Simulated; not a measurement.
# Run report: Ti$_{15}$AlO$_{32}$, single-point calculation (part 2 of 2)

The same run, continued: Ti$_{15}$AlO$_{32}$ (defect cell, 48 atoms in the cell); DFT PBE, scalar-relativistic, plane waves, PAW, spin-polarised; cutoff 420 eV, 2×2×2 k-mesh, Gaussian smearing of 0.05 eV, collinear spins. The structure derives from a Materials Project entry.

The program's output, continued
```
  k-point 0 ↑: bands = ["-48.4652", "-48.4585", "-48.4425", "-48.4350", "-48.4193", "-48.3986", "-48.3863", "-48.3818", "-48.3799", "-48.3408", "-48.3313", "-48.3246", "-48.3201", "-48.2640", "-48.2200", "-25.0023", "-24.9117", "-24.9070", "-24.8447", "-24.8027", "-24.7963", "-24.7643", "-24.7434", "-24.7366", "-24.7287", "-24.7259", "-24.7202", "-24.7101", "-24.7031", "-24.6995", "-24.6788", "-24.6340", "-24.6295", "-24.6287", "-24.6250", "-24.6230", "-24.6222", "-24.6179", "-24.6064", "-24.6009",
      "-24.5974", "-24.5881", "-24.5871", "-24.5803", "-24.5731", "-24.5702", "-24.5661", "-24.5634", "-24.5548", "-24.5412", "-24.5363", "-24.5319", "-24.5285", "-24.5119", "-24.4970", "-24.4958", "-24.4888", "-24.4663", "-24.4650", "-24.4307", "-9.6569", "-9.0574", "-8.9524", "-8.8909", "-8.8801", "-8.8678", "-8.8439", "-8.4656", "-8.4425", "-8.4280", "-8.3626", "-8.3372", "-8.3312", "-8.3291", "-8.3123", "-8.3111", "-8.2507", "-8.2432", "-8.2414", "-8.2198",
      "-8.2180", "-8.2156", "-8.1897", "-8.1592", "-8.1329", "-8.0831", "-8.0180", "-8.0147", "-7.9944", "-7.8774", "-7.8660", "-7.8191", "2.5546", "2.9525", "3.1312", "3.4048", "3.4216", "3.4722", "3.6052", "3.6278", "3.7425", "3.7664", "3.8718", "3.9332", "3.9864", "4.0012", "4.0128", "4.0520", "4.0554", "4.0780", "4.1389", "4.1779", "4.2332", "4.2714", "4.2843", "4.3625", "4.4243", "4.4282", "4.5966", "4.6453",
      "4.7182", "4.7706", "4.8028", "4.8256", "4.8480", "4.9158", "4.9363", "4.9448", "4.9868", "5.0272", "5.0864", "5.1264", "5.3756", "5.3815", "5.4164", "5.4355", "5.4864", "5.5441", "5.5526", "5.5693", "5.5719", "5.6847", "5.7088", "5.7144", "5.7229", "5.7487", "5.9241", "5.9584", "6.0835", "6.1079", "6.1908", "6.2310", "6.2360", "6.3352", "6.3555", "6.3965", "6.4169", "6.4307", "6.5044", "6.5223",
      "6.5773", "6.7197", "6.8540", "6.8661", "6.9132", "6.9887", "7.0280", "7.0605", "7.0866", "7.1105", "7.1206", "7.1500", "7.2290", "7.2358", "7.2771", "7.2832", "7.3149", "7.3902", "7.5778", "7.7207", "7.7532", "7.7786", "7.7882", "7.8319", "7.8397", "7.8457", "7.8849", "8.4220", "10.4403", "10.5672", "10.7327", "10.7626", "10.7644", "10.8095", "10.8320", "10.8358", "10.8735", "11.0212", "11.0840", "11.1249",
      "11.1325", "11.1596", "11.1779", "11.2179", "11.2528", "11.2900"]
  k-point 1 ↑: bands = ["-48.4652", "-48.4546", "-48.4510", "-48.4262", "-48.4234", "-48.3983", "-48.3840", "-48.3825", "-48.3824", "-48.3402", "-48.3290", "-48.3266", "-48.3204", "-48.2640", "-48.2200", "-24.9451", "-24.9425", "-24.8648", "-24.8577", "-24.8562", "-24.8468", "-24.8423", "-24.7489", "-24.7463", "-24.7322", "-24.7025", "-24.6863", "-24.6857", "-24.6587", "-24.6561", "-24.6516", "-24.6487", "-24.6454", "-24.6337", "-24.6272", "-24.6257", "-24.6242", "-24.6075", "-24.5958", "-24.5902",
      "-24.5869", "-24.5787", "-24.5771", "-24.5751", "-24.5671", "-24.5652", "-24.5608", "-24.5597", "-24.5564", "-24.5546", "-24.5476", "-24.5347", "-24.5330", "-24.5273", "-24.5270", "-24.5080", "-24.4958", "-24.4651", "-24.4642", "-24.4304", "-9.4420", "-9.3900", "-8.9987", "-8.9665", "-8.7655", "-8.7602", "-8.6357", "-8.6328", "-8.5044", "-8.5014", "-8.4446", "-8.3789", "-8.3745", "-8.3586", "-8.3365", "-8.3302", "-8.3244", "-8.2150", "-8.2060", "-8.1691",
      "-8.1151", "-8.1136", "-8.0835", "-8.0786", "-8.0734", "-8.0686", "-8.0301", "-8.0259", "-7.9906", "-7.9776", "-7.9289", "-7.7864", "2.6795", "3.1217", "3.1792", "3.2139", "3.4574", "3.5358", "3.5789", "3.6777", "3.7717", "3.7923", "3.8150", "3.8318", "3.9024", "3.9528", "3.9850", "4.0308", "4.0584", "4.1049", "4.1314", "4.1551", "4.2334", "4.2560", "4.2742", "4.3038", "4.3305", "4.3546", "4.3853", "4.4115",
      "4.4476", "4.5100", "4.5667", "4.6493", "4.6772", "4.8027", "4.8808", "4.9081", "5.0970", "5.1283", "5.1866", "5.2001", "5.2713", "5.4717", "5.4904", "5.5219", "5.5929", "5.7231", "5.7867", "5.8420", "5.8922", "5.9067", "5.9387", "5.9621", "6.0409", "6.0503", "6.1217", "6.1447", "6.2105", "6.2158", "6.2391", "6.2589", "6.2831", "6.3206", "6.3552", "6.4131", "6.4689", "6.5980", "6.6744", "6.6940",
      "6.7342", "6.7477", "6.7707", "6.7887", "6.8243", "6.8931", "6.9126", "6.9268", "6.9562", "6.9854", "7.0330", "7.0608", "7.0762", "7.1180", "7.2836", "7.3292", "7.3438", "7.3819", "7.4319", "7.4761", "7.4909", "7.5150", "7.5612", "7.6119", "7.6408", "7.7143", "8.1824", "8.2321", "10.6836", "10.7143", "10.7497", "10.7766", "10.7863", "10.8279", "10.8347", "10.8521", "10.9130", "10.9196", "11.0348", "11.0988",
      "11.1224", "11.2207", "11.2951", "11.3063", "11.3197", "11.3710"]
  k-point 2 ↑: bands = ["-48.4652", "-48.4546", "-48.4510", "-48.4262", "-48.4234", "-48.3983", "-48.3840", "-48.3825", "-48.3824", "-48.3402", "-48.3290", "-48.3266", "-48.3204", "-48.2640", "-48.2200", "-24.9452", "-24.9424", "-24.8647", "-24.8586", "-24.8554", "-24.8469", "-24.8424", "-24.7490", "-24.7461", "-24.7322", "-24.7027", "-24.6862", "-24.6856", "-24.6586", "-24.6562", "-24.6515", "-24.6484", "-24.6460", "-24.6327", "-24.6277", "-24.6256", "-24.6242", "-24.6083", "-24.5959", "-24.5896",
      "-24.5867", "-24.5785", "-24.5771", "-24.5751", "-24.5671", "-24.5649", "-24.5615", "-24.5608", "-24.5560", "-24.5530", "-24.5485", "-24.5347", "-24.5330", "-24.5273", "-24.5270", "-24.5080", "-24.4958", "-24.4651", "-24.4643", "-24.4304", "-9.4420", "-9.3901", "-8.9989", "-8.9661", "-8.7655", "-8.7604", "-8.6358", "-8.6322", "-8.5047", "-8.5014", "-8.4444", "-8.3786", "-8.3748", "-8.3593", "-8.3370", "-8.3281", "-8.3249", "-8.2156", "-8.2061", "-8.1696",
      "-8.1160", "-8.1129", "-8.0835", "-8.0787", "-8.0730", "-8.0683", "-8.0319", "-8.0235", "-7.9906", "-7.9779", "-7.9289", "-7.7863", "2.6790", "3.1212", "3.1805", "3.2142", "3.4574", "3.5355", "3.5774", "3.6776", "3.7737", "3.7927", "3.8159", "3.8312", "3.9019", "3.9532", "3.9869", "4.0297", "4.0598", "4.1084", "4.1330", "4.1459", "4.2326", "4.2567", "4.2753", "4.3015", "4.3286", "4.3530", "4.3803", "4.4083",
      "4.4441", "4.5118", "4.5653", "4.6465", "4.6764", "4.7985", "4.8845", "4.9101", "5.0977", "5.1314", "5.1899", "5.2020", "5.2798", "5.4767", "5.4949", "5.5255", "5.5945", "5.7210", "5.7897", "5.8411", "5.8921", "5.9075", "5.9385", "5.9626", "6.0438", "6.0532", "6.1208", "6.1461", "6.2097", "6.2166", "6.2445", "6.2630", "6.2845", "6.3247", "6.3585", "6.4139", "6.4691", "6.5911", "6.6701", "6.6936",
      "6.7294", "6.7491", "6.7664", "6.7863", "6.8243", "6.8912", "6.9035", "6.9221", "6.9569", "6.9824", "7.0278", "7.0557", "7.0803", "7.1186", "7.2821", "7.3259", "7.3421", "7.3812", "7.4304", "7.4744", "7.4894", "7.5145", "7.5631", "7.6134", "7.6447", "7.7187", "8.1827", "8.2322", "10.6800", "10.7075", "10.7493", "10.7747", "10.7962", "10.8368", "10.8441", "10.8723", "10.9143", "10.9238", "11.0337", "11.1000",
      "11.1223", "11.2188", "11.2914", "11.3006", "11.3233", "11.3644"]
  k-point 7 ↓: bands = ["-48.4650", "-48.4581", "-48.4425", "-48.4350", "-48.4193", "-48.3988", "-48.3864", "-48.3817", "-48.3800", "-48.3408", "-48.3314", "-48.3246", "-48.3200", "-48.2641", "-48.2201", "-25.0095", "-24.9188", "-24.9179", "-24.8544", "-24.8087", "-24.8022", "-24.7378", "-24.7317", "-24.7150", "-24.7092", "-24.6988", "-24.6950", "-24.6847", "-24.6806", "-24.6779", "-24.6725", "-24.6669", "-24.6586", "-24.6501", "-24.6408", "-24.6343", "-24.6310", "-24.6298", "-24.6137", "-24.6053",
      "-24.5942", "-24.5932", "-24.5916", "-24.5844", "-24.5751", "-24.5691", "-24.5571", "-24.5555", "-24.5452", "-24.5421", "-24.5404", "-24.5343", "-24.5261", "-24.5229", "-24.4988", "-24.4927", "-24.4913", "-24.4849", "-24.4655", "-24.4291", "-9.0477", "-8.9946", "-8.9400", "-8.9326", "-8.8608", "-8.8443", "-8.8353", "-8.8097", "-8.6691", "-8.5946", "-8.5620", "-8.4262", "-8.4109", "-8.3899", "-8.3547", "-8.3104", "-8.2506", "-8.2222", "-8.1874", "-8.1540",
      "-8.1368", "-8.1263", "-8.1184", "-8.1076", "-8.0769", "-8.0368", "-8.0158", "-8.0131", "-7.9628", "-7.9412", "-7.9368", "-7.8980", "2.8880", "3.4418", "3.5058", "3.5368", "3.6062", "3.6471", "3.6491", "3.6641", "3.6738", "3.7122", "3.7737", "3.9050", "3.9671", "4.0024", "4.0272", "4.0445", "4.1642", "4.1865", "4.1891", "4.2196", "4.2816", "4.3491", "4.4397", "4.4533", "4.5019", "4.5359", "4.5634", "4.6469",
      "4.6854", "4.7826", "4.8766", "4.8900", "4.9623", "4.9720", "5.0400", "5.1268", "5.1893", "5.2178", "5.2422", "5.3194", "5.3238", "5.3612", "5.3711", "5.3783", "5.4020", "5.4483", "5.5052", "5.5228", "5.5808", "5.5981", "5.6544", "5.6584", "5.6618", "5.6739", "5.7770", "5.7948", "5.9534", "6.0018", "6.0386", "6.0511", "6.0960", "6.1741", "6.2337", "6.4028", "6.4380", "6.4643", "6.5077", "6.5314",
      "6.5943", "6.6292", "6.6622", "6.7005", "6.7879", "6.8161", "6.8278", "6.8398", "6.8527", "6.8939", "6.9301", "7.0670", "7.1836", "7.1969", "7.2181", "7.3386", "7.3611", "7.3751", "7.3817", "7.4261", "7.6416", "7.6748", "7.7180", "7.7490", "7.7743", "7.7777", "7.7847", "7.8002", "10.4390", "10.4563", "10.5427", "10.6101", "10.6955", "10.7676", "10.7965", "10.8605", "10.9536", "11.0171", "11.0498", "11.0631",
      "11.1202", "11.1719", "11.2230", "11.2352", "11.2585", "11.2949"]
--- Löwdin populations: 48 sites ---
  site symbol       q [e]    m [muB]
     0     Al      1.8781    -0.0000
     1     Ti     10.6348     0.0000
     2     Ti     10.6345     0.0000
     3     Ti     10.6143     0.0000
     4     Ti     10.6318     0.0000
     5     Ti     10.6079     0.0000
     6     Ti     10.6104    -0.0000
     7     Ti     10.6323     0.0000
     8     Ti     10.6308     0.0000
     9     Ti     10.6323     0.0000
    10     Ti     10.6132    -0.0000
    11     Ti     10.6304     0.0000
    12     Ti     10.6301     0.0000
    13     Ti     10.6269     0.0000
    14     Ti     10.6267     0.0000
    15     Ti     10.6135    -0.0000
    16      O      6.6360    -0.0000
    17      O      6.6444    -0.0000
    18      O      6.6513     0.0000
    19      O      6.6353    -0.0000
    20      O      6.6378    -0.0000
    21      O      6.6481    -0.0000
    22      O      6.6287     0.0000
    23      O      6.6286    -0.0000
    24      O      6.6345    -0.0000
    25      O      6.6439     0.0000
    26      O      6.6390    -0.0000
    27      O      6.6342    -0.0000
    28      O      6.6291    -0.0000
    29      O      6.6484    -0.0000
    30      O      6.6297     0.0000
    31      O      6.6385    -0.0000
    32      O      6.6505    -0.0000
    33      O      6.6391    -0.0000
    34      O      6.6279     0.0000
    35      O      6.6459    -0.0000
    36      O      6.6504    -0.0000
    37      O      6.6269     0.0000
    38      O      6.6384    -0.0000
    39      O      6.6470    -0.0000
    40      O      6.6525     0.0000
    41      O      6.6356    -0.0000
    42      O      6.6366    -0.0000
    43      O      6.6397    -0.0000
    44      O      6.6526     0.0000
    45      O      6.6346    -0.0000
    46      O      6.6339    -0.0000
    47      O      6.6370    -0.0000
  spilling = 0.003456 (of n_electrons = 375.000000)
--- Band densities, each state counted as filled ---
  window                                       electrons  max residual (eV)  cut levels
  e_range: [-0.25, 0.25]             1.250000 + 1.250000             2.7e-6           0
  e_range: [-1.2, 0]               18.000000 + 18.000000             4.1e-6           0
  e_range: [0, 1.2]                  0.625000 + 0.625000             2.2e-6           0
```

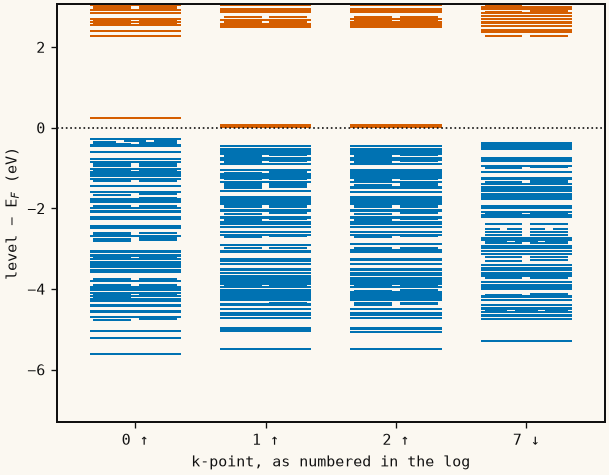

Kohn–Sham levels near the Fermi level (dotted) at the few k-points that the log prints; levels within 0.02 eV of each other stand side by side. The system is metallic on the full mesh.

Timing: the run behind this (48 atoms in its input, 2 SCF iterations) took 6.6 min of wall time on 4 threads of Arm Neoverse V1, with a peak memory of 3.6 GiB. The command was `dft run input.yaml --threads 4 --pin off --max-ram 10240MiB --backend cpu --events-out ev --progress --plain --runs-dir out`. The host was shared, and the program was a development build.
